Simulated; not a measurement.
System: BP, space group F-43m (No. 216).

Input file:
```
crystal:
  lattice:
    - [0.0, 2.2440585177, 2.2440585177]
    - [2.2440585177, 0.0, 2.2440585177]
    - [2.2440585177, 2.2440585177, 0.0]
  atoms:
    - { symbol: B, position: [0.0, 0.0, 0.0] }
    - { symbol: P, position: [0.75, 0.75, 0.75] }
basis:
  ecutwfc: 420
kpoints:
  mp_grid: { grid: [10, 10, 10] }
hamiltonian:
  xc: pbe
scf:
  occupations: { method: fixed }
output:
  forces: true
  stress: true
  eigenvalues: true
  polarization: {}
elastic:
  mode: relaxed_ion
  stencil: two_point
```

Run as:
```bash
dft run input.yaml --threads 1 --pin off --max-ram 3072MiB --backend cpu --events-out ev --progress --plain --runs-dir out
```

Method: proper piezoelectric stress tensor of an insulator from Berry phases at small strains, Voigt columns xx yy zz yz xz xy, Cartesian axes of the cell vectors; plane waves with PAW datasets, Γ-centred k mesh. Level: PBE, no spin polarisation.

- wave cutoff: 420 eV
- k mesh: 10×10×10
- occupations: fixed
- pressure: 7 GPa
- ions: relaxed
- strain amplitude: 0.002

What does the calculation give for the piezoelectric tensor e in Voigt notation?

The largest components, equal in size at 0.120 C/m², are e14, e25 and e36. Three components exceed 1 % of the largest: e14 = 0.120, e25 = 0.120, e36 = 0.120 C/m².

|  | xx | yy | zz | yz | xz | xy |
| --- | --- | --- | --- | --- | --- | --- |
| x | 0.000 | 0.000 | 0.000 | 0.120 | 0.000 | 0.000 |
| y | 0.000 | 0.000 | 0.000 | 0.000 | 0.120 | 0.000 |
| z | 0.000 | 0.000 | 0.000 | 0.000 | 0.000 | 0.120 |

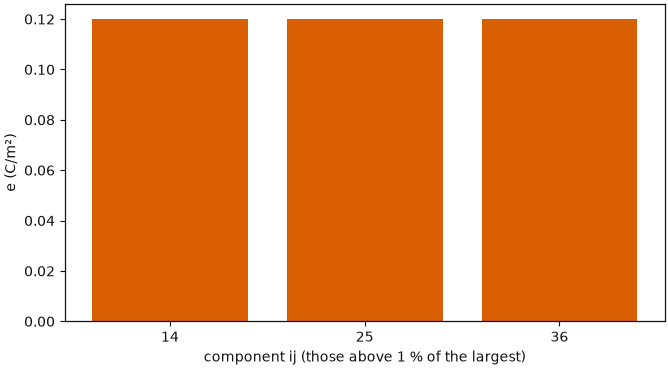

Caveats: a crossing between the sampled k points may be missed.

Cost: the PBE elastic-constant run behind this (2 atoms in its input) took 40 s on one thread of Arm Neoverse V1, with a peak memory of 0.34 GiB. The host was shared, so the time is rough. The program was a development build.
